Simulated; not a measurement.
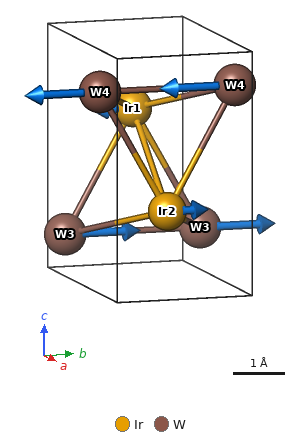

One vibrational mode of crystalline IrW at the zone centre. The blue arrows are the displacements of the atoms (eigenvector over the root of the mass), of arbitrary overall length and sign. Style: ball-and-stick. Shown: the cell of the calculation, slightly off an axis.

Theory: DFT PBE, scalar-relativistic, plane waves, PAW.

Input file:
```yaml
crystal:
  lattice:
    - [4.482770023, 0.0, 0.0]
    - [0.0, 2.7831346489, 0.0]
    - [0.0, 0.0, 4.8603877877]
  atoms:
    - { symbol: Ir, position: [0.25, 0.5, 0.6763173611] }
    - { symbol: Ir, position: [0.75, 0.5, 0.3236826389] }
    - { symbol: W, position: [0.25, 0.0, 0.1723216105] }
    - { symbol: W, position: [0.75, 0.0, 0.8276783895] }
basis:
  ecutwfc: 420
kpoints:
  mp_grid: { grid: [10, 16, 10] }
hamiltonian:
  xc: pbe
scf:
  occupations: { method: fermi_dirac, width: 0.15 }
output:
  eigenvalues: true
phonons:
  method: dfpt
  eigenvectors: true
```

Command:
```bash
dft run input.yaml --threads 1 --pin off --max-ram 2560MiB --backend cpu --events-out ev --progress --plain --runs-dir out
```

The frequencies depend somewhat on the k-mesh and the smearing.

### Describe the mode and give its frequency.

This is the B₃g mode at 12.5 meV, optical level 2 of 9, counted from below, Raman-active by symmetry. All motion is along b; atoms of one kind move against one another, with no net shift of any sublattice; the kinetic energy is shared as W 82 %, Ir 18 %.

A run of the PBE phonon calculation behind this took 5.7 min (wall time) on one thread of AMD EPYC 9R45 (Zen 5), with a peak memory of 1.8 GiB. The host was shared, so the time is rough. The program was a development build.
